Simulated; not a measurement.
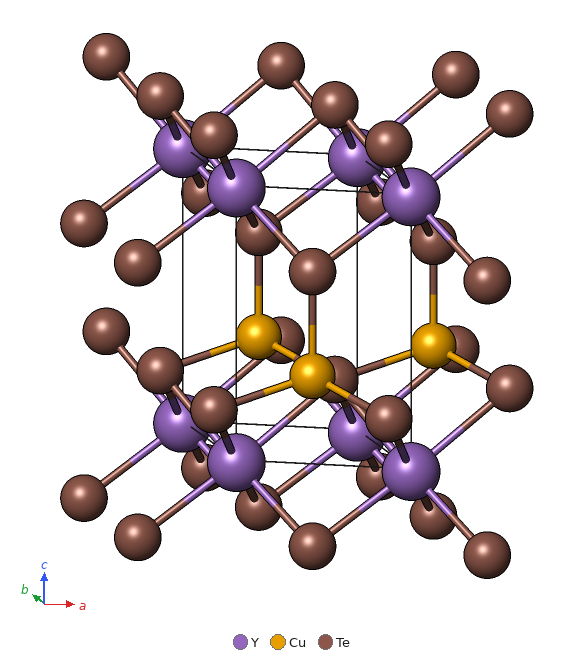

Ball-and-stick drawing of the structure, looking slightly off an axis. One conventional unit cell is framed, with atoms on its boundary repeated. The first bonded neighbours in the surrounding cells are also shown.

YCuTe2, space group P3m1 (No. 156), a = 4.348 Å, b = 4.348 Å, c = 6.855 Å, α = 90.00°, β = 90.00°, γ = 120.00°. Starting structure: a structure listed in the Materials Project. The cell was then strained or its atoms displaced on purpose. The program was used for an electronic-structure calculation on it.

This one geometry was computed with an electronic-structure code (DFT, plane waves, PAW) at three levels of theory: PBE, r2SCAN and HSE06. It was relaxed with r2SCAN and then strained.

> How does the band gap change with the level of theory?

PBE: a gap of 0.54 eV, indirect; r2SCAN: a gap of 0.81 eV, indirect; HSE06: a gap of 1.16 eV, indirect.

> Collect the results in a table.

| level | cutoff (eV) | k-mesh of the run's cell | gap (eV) | pressure (GPa) |
| --- | --- | --- | --- | --- |
| PBE | 420 | 12×12×4 | 0.54 | 0.9 |
| r2SCAN | 500 | 12×12×4 | 0.81 | 0.3 |
| HSE06 | 420 | 6×6×4 | 1.16 | 0.6 |

Gaps are taken on the k-mesh or band path of each run.

Wall-clock times with 4 atoms in the input: PBE single point, 9.2 s; r2SCAN single point, 21 s; HSE06 single point, 2.8 min. They ran on 4 threads of Arm Neoverse V1. The times give a sense of scale, and aren't a controlled comparison. The hosts were shared with other jobs. The program was a development build.
